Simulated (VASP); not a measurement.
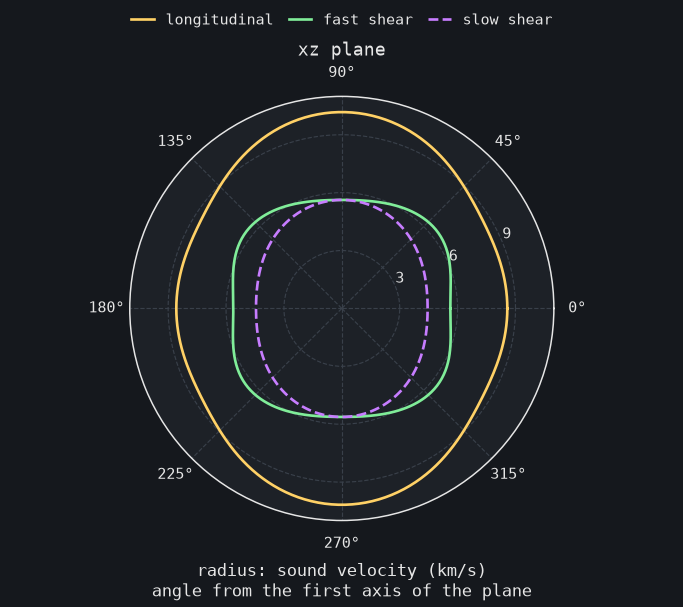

The picture above shows the sound velocities against the direction of travel in the xz plane, from the elastic constants and the density for Si, space group P6/mmm (No. 191).

Starting cell:
```
CELL_PARAMETERS angstrom
2.60271 0.00000 0.00000
-1.30136 2.25402 0.00000
0.00000 0.00000 2.46746
ATOMIC_POSITIONS crystal
Si 0.00000 0.00000 0.00000
```

Calculation (VASP 6.6.1): plane-wave DFT, no spin polarisation; elastic constants in Voigt order on the axes of the given cell. Level: LDA.

k mesh 9×9×8; occupations Fermi–Dirac; smearing width 0.05 eV; potentials VASP PAW LDA potentials, recommended; wave cutoff 600 eV; read at relaxed cell.

The cell shown is the relaxed one, at which the result was read.

Question: How fast does sound travel along the Cartesian axes?

Answer: Along x the longitudinal wave runs at 8.58 km/s and the transverse ones at 5.62 and 4.45 km/s; along y the longitudinal wave runs at 8.58 km/s and the transverse ones at 5.62 and 4.45 km/s; along z the longitudinal wave runs at 10.17 km/s and the transverse ones at 5.62 and 5.62 km/s; along x + y they run at 8.58, 5.62 and 4.45 km/s (density 3.22 g/cm³).

Cost: the LDA elastic-constant run behind this needed 49 s on one MPI rank of Intel Xeon Platinum 8488C (Sapphire Rapids). Launch command: `mpirun -np 1 vasp_std > vasp.out`. The host was shared with other jobs, which can slow a run.
